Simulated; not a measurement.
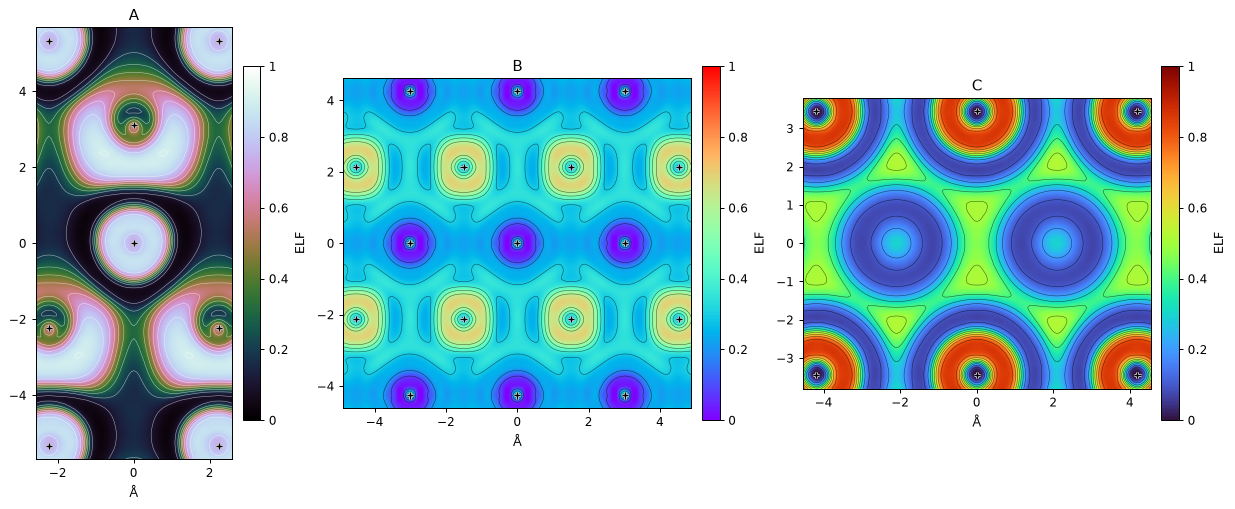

The electron localisation function of 3 systems, each on a plane through atoms (crosses mark nuclei in the plane).

Level of theory: DFT PBEsol, scalar-relativistic, plane waves, PAW.

System 1: Sr, the (100) plane of the conventional cell. Space group P6₃/mmc.

```xyz
2
Lattice="4.1965 0.0000 0.0000 -2.0982 3.6342 0.0000 0.0000 0.0000 6.8927" Properties=species:S:1:pos:R:3 pbc="T T T"
Sr    0.0000    2.4228    1.7232
Sr    2.0983    1.2114    5.1695
```

System 2: GaIr, the (011̄) plane of the conventional cell. Space group Pm-3m; computed without spin polarisation.

```yaml
crystal:
  lattice:
    - [3.01951, 0.00000, 0.00000]
    - [0.00000, 3.01951, 0.00000]
    - [0.00000, 0.00000, 3.01951]
  atoms:
    - { symbol: Ga, position: [0.00000, 0.00000, 0.00000] }
    - { symbol: Ir, position: [0.50000, 0.50000, 0.50000] }
```

System 3: CaSi, the (001) plane of the conventional cell. Space group Cmcm.

Question: Which map belongs to which system?

Answer: Panel A is system 3, CaSi: the plane holds Ca and Si. Ca–Si (3.10 Å): the ELF peaks at about 0.90 in the valence shell of Si, 1.0 Å from its nucleus, and is about 0.45 at the midpoint. Panel B is system 2, GaIr: the plane holds Ga and Ir. Ga–Ir (2.61 Å): the ELF is about 0.35 at the midpoint. Panel C is system 1, Sr: the plane holds Sr. Sr–Sr (4.20 Å): the ELF is about 0.25 at the midpoint; no localised pair shows between them.

Timing: 3 timed runs behind this (PBEsol cell relaxation; inputs of 2 to 4 atoms) took 14 to 96 s of wall time each, on one thread of Arm Neoverse V1 or Arm Neoverse V2. Launch command: `dft run input.yaml --threads 1 --pin off --max-ram 2560MiB --backend cpu --events-out ev --progress --plain --runs-dir out`. The hosts were shared, and the program was a development build.
